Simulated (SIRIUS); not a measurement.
System: CdS, space group P3m1 (No. 156).

Structure:
```
CELL_PARAMETERS angstrom
4.26117 0.00000 0.00000
-2.13058 3.69028 0.00000
0.00000 0.00000 5.80417
ATOMIC_POSITIONS crystal
Cd 0.00000 0.00000 0.44269
S 0.66667 0.33333 0.43431
```

Computed with SIRIUS 7.12.0: all-electron LAPW DFT, no spin polarisation; energies at scaled volumes of the given cell, shape and fractions fixed, counted from the fit's minimum, third-order Birch-Murnaghan fit. Level: PBEsol.

| setting | value |
| --- | --- |
| k mesh | 7×7×5 |
| occupations | Fermi–Dirac |
| smearing width | 0.05 eV |
| potentials | all electron FP LAPW |
| program settings | basis apw+lo standard, gk cutoff 3.68 1/bohr, pw cutoff 20 1/bohr |

What does the calculation give for the energy against volume? The volume takes the values 42.90, 43.81, 44.72, 45.64, 46.55, 47.46, 48.37 Å³/atom.

A third-order Birch–Murnaghan fit gives V0 = 43.30 Å³/atom, B0 = 32.3 GPa and B′ = 4.9. The energy rises from 0.42 meV/atom at volume 42.90 Å³/atom to 48.36 meV/atom at 48.37 Å³/atom.

```tsv
volume (Å³/atom)	energy (meV/atom)
42.90	0.42
43.81	0.51
44.72	4.41
45.64	11.64
46.55	21.35
47.46	33.61
48.37	48.36
```

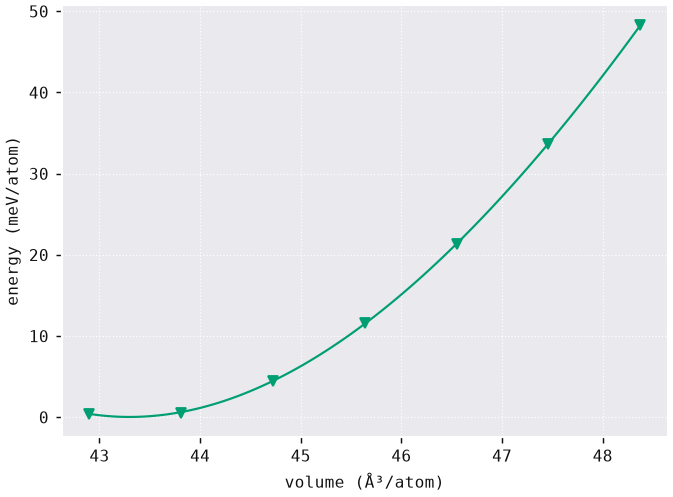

Limits of the calculation: the atomic fractions, and in a volume scan the shape, are frozen while scaling, which makes layered, chain and framework solids too stiff.

The PBEsol equation of state behind this (2 atoms in its input) took 13 min (wall time) on one thread of Arm Neoverse V2. The host was shared, so the time is rough.
